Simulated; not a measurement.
**ZrRh (Pm-3m): all-electron equation of state in Python**

The task is an all-electron equation of state, for ZrRh (Pm-3m).

Program: an electronic-structure code, driven from Python. Level of theory: DFT PBEsol, all-electron LAPW. These are calculated values, not measurements.

**1. The structure**

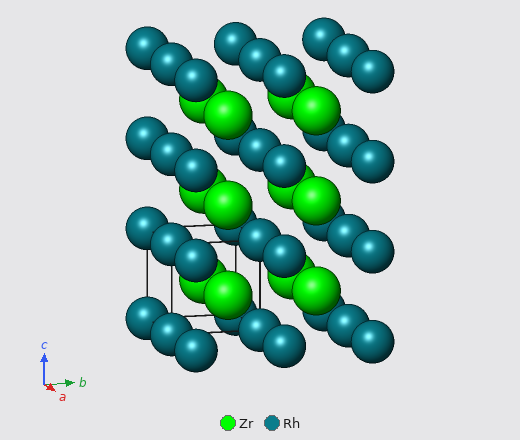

The structure that the script starts from, seen slightly off an axis (zirconium green, rhodium blue). 2×2×3 cells are drawn. Atoms on cell faces are repeated.

The script holds or builds the structure itself.

**2. The script**

File zrrh_eos_lapw.py:

```python
"""E(V) of ZrRh on LAPW."""

import dft as az
from ase.eos import EquationOfState
from ase.units import GPa
import numpy as np

vectors0 = np.array([
    [3.255, 0.0, 0.0],
    [0.0, 3.255, 0.0],
    [0.0, 0.0, 3.255],
])
sites = [
    ("Zr", (0.5, 0.5, 0.5)),
    ("Rh", (0.0, 0.0, 0.0)),
]


def crystal_on(cell):
    crystal = az.Crystal(lattice=az.Lattice.of(cell))
    for symbol, position in sites:
        crystal = crystal.atom(symbol, position)
    return crystal


def main() -> None:
    volumes, energies = [], []
    for scale in np.linspace(0.94, 1.06, 5):
        cell = vectors0 * scale ** (1 / 3)
        calc = (
            crystal_on(cell).calculation()
            .functional("pbesol")
            .occupations("Gaussian")
            .scf(tolerance=1e-09)
            .kpoints(7, 7, 7)
            .pseudopotentials("all_electron", lapw=True, basis_error=0.001)
        )
        summary = calc.run().report
        volumes.append(abs(np.linalg.det(cell)) / len(sites))
        energies.append(summary["free_energy_ev"] / len(sites))
        print(f"{scale:.3f} {volumes[-1]:9.4f} A^3/atom {energies[-1]:16.5f} eV/atom  (estimated basis error {1000 * summary['lapw_basis_errors']['total_ev_per_atom']:.2f} meV/atom)")
    v0, e0, bulk = EquationOfState(volumes, energies, eos="birchmurnaghan").fit()
    print(f"V0 = {v0:.4f} A^3/atom, B0 = {bulk / GPa:.1f} GPa")


if __name__ == "__main__":
    main()
```

**3. The input behind the calls**

The engine receives this input (first run):

```yaml
crystal:
  lattice:
    - [3.1885527838691528, 0.0, 0.0]
    - [0.0, 3.1885527838691528, 0.0]
    - [0.0, 0.0, 3.1885527838691528]
  atoms:
    - { symbol: Zr, position: [0.5, 0.5, 0.5] }
    - { symbol: Rh, position: [0.0, 0.0, 0.0] }
kpoints:
  mp_grid:
    grid: [7, 7, 7]
hamiltonian:
  xc: pbesol
  pseudopotentials:
    kind: all_electron
    lapw:
      basis_error: 0.001
scf:
  convergence:
    dr2_threshold: 1.0e-09
  occupations:
    method: gaussian
```

**4. The run**

The run is started by

```bash
> python zrrh_eos_lapw.py
```

Standard output:

```text
0.940   16.2088 A^3/atom    -113998.24252 eV/atom  (estimated basis error 0.25 meV/atom)
0.970   16.7261 A^3/atom    -113998.27126 eV/atom  (estimated basis error 0.24 meV/atom)
1.000   17.2434 A^3/atom    -113998.28018 eV/atom  (estimated basis error 0.24 meV/atom)
1.030   17.7607 A^3/atom    -113998.27196 eV/atom  (estimated basis error 0.24 meV/atom)
1.060   18.2780 A^3/atom    -113998.24890 eV/atom  (estimated basis error 0.24 meV/atom)
V0 = 17.2415 A^3/atom, B0 = 176.7 GPa
```

It took 72 s on 1 thread of Arm Neoverse N1, shared host; peak memory 0.36 GiB.

**5. What changed from run to run**

The engine's inputs for some of the other runs:

Run 2, against run 1:

```diff
@@ -3,3 +3,3 @@
-    - [3.1885527838691528, 0.0, 0.0]
-    - [0.0, 3.1885527838691528, 0.0]
-    - [0.0, 0.0, 3.1885527838691528]
+    - [3.2221189640559156, 0.0, 0.0]
+    - [0.0, 3.2221189640559156, 0.0]
+    - [0.0, 0.0, 3.2221189640559156]
```

Run 3, against run 1:

```diff
@@ -3,3 +3,3 @@
-    - [3.1885527838691528, 0.0, 0.0]
-    - [0.0, 3.1885527838691528, 0.0]
-    - [0.0, 0.0, 3.1885527838691528]
+    - [3.255, 0.0, 0.0]
+    - [0.0, 3.255, 0.0]
+    - [0.0, 0.0, 3.255]
```

Run 5, against run 1:

```diff
@@ -3,3 +3,3 @@
-    - [3.1885527838691528, 0.0, 0.0]
-    - [0.0, 3.1885527838691528, 0.0]
-    - [0.0, 0.0, 3.1885527838691528]
+    - [3.318839736984314, 0.0, 0.0]
+    - [0.0, 3.318839736984314, 0.0]
+    - [0.0, 0.0, 3.318839736984314]
```

Lines on the test bed's own set-up are left out of the output.

**6. What each run gave**

The 5 runs, in the order started:

| run | volume (Å³/atom) | energy from run 3 (meV/atom) | SCF cycles | CPU time (s) |
| --- | --- | --- | --- | --- |
| 1 | 16.209 | 37.66 | 12 | 14 |
| 2 | 16.726 | 8.92 | 14 | 14 |
| 3 | 17.243 | 0.00 | 15 | 15 |
| 4 | 17.761 | 8.22 | 13 | 13 |
| 5 | 18.278 | 31.28 | 13 | 14 |

Energies are free energies F = E - TS of the smeared occupations. 

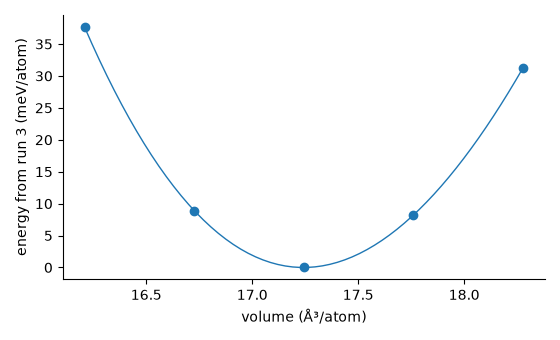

Energy against volume; the line is a third-order Birch-Murnaghan fit.

**7. What came out**

| quantity | value |
| --- | --- |
| runs compared | 5 |
| range of energy | 37.66 meV/atom |
| lowest point, volume (Å³/atom) | 17.243 |
| equilibrium volume (fit) | 17.24 Å³/atom |
| bulk modulus (fit) | 177 GPa |

A third-order Birch-Murnaghan fit through the 5 points has its minimum at 17.24 Å³ an atom, 0.0 % below the typed cell, with a bulk modulus of 177 GPa and dB/dP = 3.8. From that minimum the energy rises by 37.7 meV an atom on the compressed side and 31.3 meV on the expanded side. Reading the output:
- Spin is left out of this run.
- The mesh is modest for a metal, so energies can be off by several to tens of meV an atom and pressures by half a GPa or more; differences at equal mesh fare better.
